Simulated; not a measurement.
**Run report: AlP, geometry relaxation (part 3 of 3)**

Continued. System: AlP (slab, 6 atoms in the cell). Method: DFT r2SCAN, scalar-relativistic, plane waves, PAW, no spin polarisation; cutoff 500 eV, 9×9×1 k-mesh, Gaussian smearing of 0.05 eV. The structure derives from an entry of the Crystallography Open Database. The input holds or restrains some coordinates. It belongs to a series of runs on one base structure; here: clean slab, lower half held.

Geometry of the input (Å; fractional positions):
```
3.8739  0.0000  0.0000
-1.9369  3.3549  0.0000
0.0000  0.0000  24.1168
P  0.0000  0.0000  0.3525
Al 0.3333  0.6667  0.3852
P  0.3333  0.6667  0.4836
Al 0.6667  0.3333  0.5164
P  0.6667  0.3333  0.6148
Al 0.0000  0.0000  0.6475
```

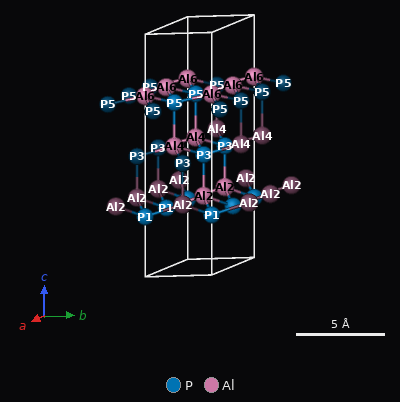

The geometry at step 4 of the log (ball-and-stick view of the 2 × 1 repeat of the cell, with the vacuum cut short, seen slightly off an axis; neighbours outside the cell are drawn fainter; atoms are numbered from 1 in the order of the input).

**Summary**

| quantity | value |
| --- | --- |
| outcome | converged under the restraints of the input |
| electrons treated | 24 |
| free energy | −3900.2560 eV |
| work function, top face | 3.11 eV |
| work function, bottom face | 6.51 eV |
| Fermi energy | −0.614 eV |
| gap on the k-point mesh | none (metallic) |
| final volume | 313.43 Å³ |
| work function (upper face) | 3.11 eV |
| largest force (length of the vector) at the end, held atoms and coordinates included | 1.219 eV/Å |
| wall time | 28 s (CPU time 54 s) |
| peak memory | 1.2 GiB |

Warnings of the run: the exchange-correlation potential is rough where the density is thin.
